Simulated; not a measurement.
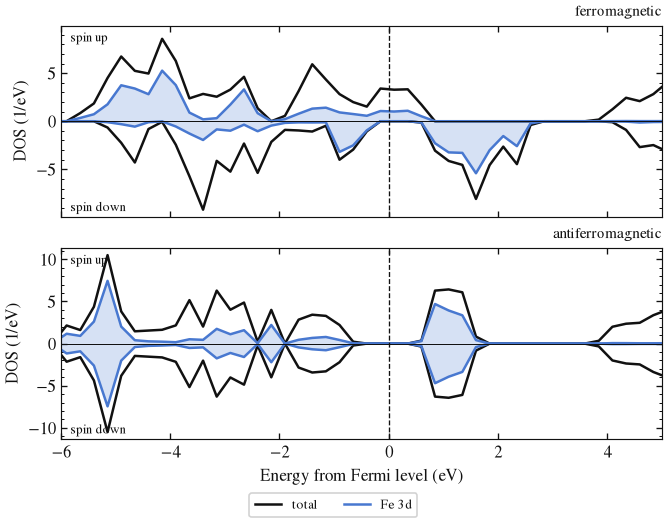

Spin-resolved densities of states of CsFeS2, space group Immm, 8 atoms in the cell, a database entry, rescaled, in two magnetic states on the same cell (spin down negative; each from its own Fermi level). Method: DFT with r2SCAN, PAW plane waves, spin-polarised, 4×4×4 k mesh, 500 eV cutoff.

### How does the magnetic order change the electronic structure?

Ferromagnetic: net moment 6.0 μB, local moments 6.4 μB in all, half-metal; antiferromagnetic: net moment 0.0 μB, local moments 7.3 μB in all, gap 1.33 eV.

### Which of these states is lowest in energy?

The antiferromagnetic one; the ferromagnetic state lies 141 meV an atom higher. Other orders weren't compared here.

Of two timed runs behind this (inputs of 8 atoms), the shorter needed 3 min of wall time and the longer 5.2 min, on one thread (processor not recorded). The program was a development build.
